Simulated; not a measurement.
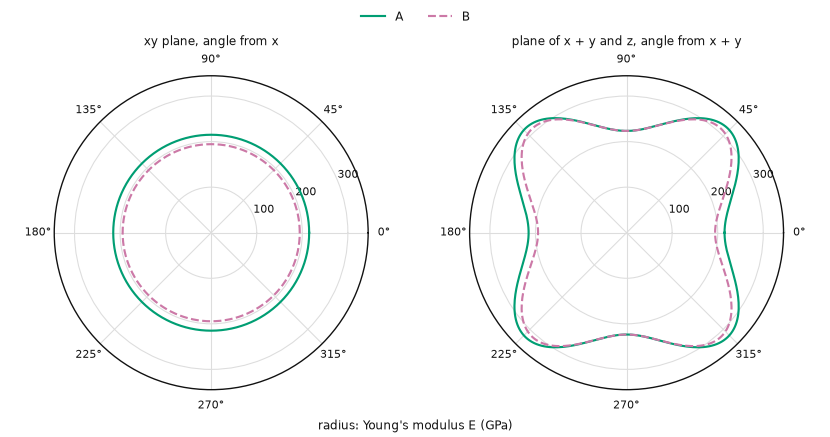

The figure compares two calculations of the directional Young's modulus. The first is for HfS, space group P-6m2 (No. 187).

Cell as given: a = 3.359 Å, b = 3.359 Å, c = 3.407 Å, α = 90.00°, β = 90.00°, γ = 120.00°; 2 atoms.

Computed with an electronic-structure code: elastic stress-strain coefficients at zero temperature from small strains of the given cell, Voigt order xx yy zz yz xz xy, Cartesian axes of the cell vectors; plane waves with PAW datasets, Γ-centred k mesh. Level: PBEsol, no spin polarisation.

```tsv
setting	value
wave cutoff	420 eV
k mesh	12×12×12
occupations	Fermi–Dirac
smearing width	0.15 eV
ions	relaxed
strain amplitude	0.005
```

In the second, the ions are clamped in the strained cells instead of relaxed.

> Which of A and B is the second calculation, and what did the change do?

A. The bulk modulus hardly changes (164.1 and 164.1 GPa), the shear modulus rises from 103.5 to 110.4 GPa (+6.7 %), the least Young's modulus over all directions rises from 194.3 to 215.0 GPa (+11 %) and the largest rises from 308.5 to 319.0 GPa (+3.4 %).

For both, limits of the calculation: metal sensitive to the k mesh.

One of the runs behind this, the PBEsol elastic-constant run (2 atoms in its input), needed 3.8 min of wall time on one thread of Intel Xeon Platinum 8259CL (Skylake/Cascade Lake), with a peak memory of 0.69 GiB. The host was shared, and the program was a development build.
